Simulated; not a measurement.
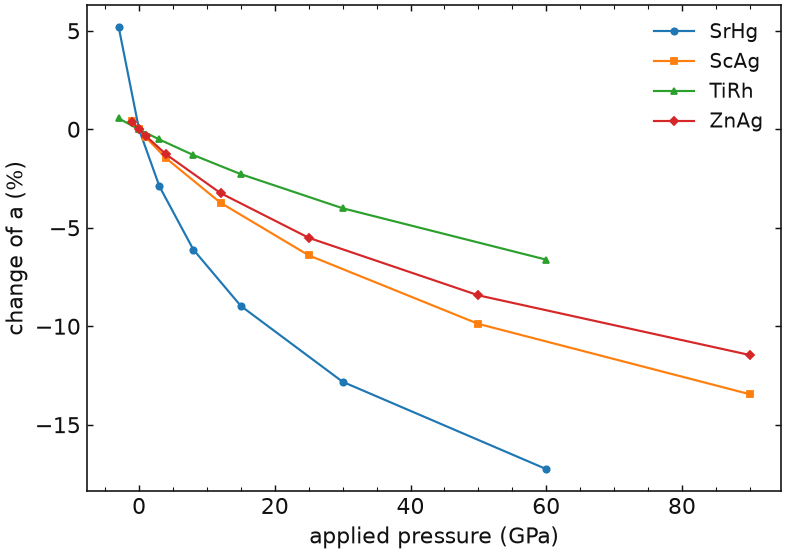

The figure shows the change of a against applied pressure, with one curve for each compound, for ScAg, SrHg, TiRh and ZnAg (all in space group Pm-3m (No. 221)).

Computed with an electronic-structure code: volume, enthalpy and cell of a crystal along a series of hydrostatic pressures at zero temperature, keeping its symmetry; changes are against the given cell; the k mesh follows the cell and the gap; plane waves with PAW datasets, Γ-centred k mesh. Level: PBE, no spin polarisation.

wave cutoff 420 eV; occupations Gaussian; smearing width at zero pressure 0.1 eV.

Settings that differ: SrHg: k mesh at zero pressure 10×10×10; ScAg: k mesh at zero pressure 12×12×12; TiRh: k mesh at zero pressure 14×14×14; ZnAg: k mesh at zero pressure 14×14×14.

The numbers behind the figure:

SrHg:
| applied pressure (GPa) | change of a (%) |
| --- | --- |
| −3 | 5.19 |
| 0 | 0.00 |
| 3 | −2.89 |
| 8 | −6.10 |
| 15 | −8.96 |
| 30 | −12.81 |
| 60 | −17.24 |

ScAg:
| applied pressure (GPa) | change of a (%) |
| --- | --- |
| −1 | 0.42 |
| 0 | 0.00 |
| 1 | −0.40 |
| 4 | −1.47 |
| 12 | −3.72 |
| 25 | −6.39 |
| 50 | −9.87 |
| 90 | −13.44 |

TiRh:
| applied pressure (GPa) | change of a (%) |
| --- | --- |
| −3 | 0.56 |
| 0 | 0.00 |
| 3 | −0.51 |
| 8 | −1.30 |
| 15 | −2.27 |
| 30 | −4.00 |
| 60 | −6.61 |

ZnAg:
| applied pressure (GPa) | change of a (%) |
| --- | --- |
| −1 | 0.38 |
| 0 | 0.00 |
| 1 | −0.33 |
| 4 | −1.27 |
| 12 | −3.23 |
| 25 | −5.50 |
| 50 | −8.42 |
| 90 | −11.45 |

Keep in mind: far from the equilibrium volume (SrHg, ScAg, ZnAg).

Timing: 30 timed runs behind this (inputs of 2 atoms) took 8.9 to 35 s of wall time each (median 18 s), on 1 to 2 threads of Arm Neoverse V1 (where recorded). Some hosts were shared, so the times are rough. The program was a development build.
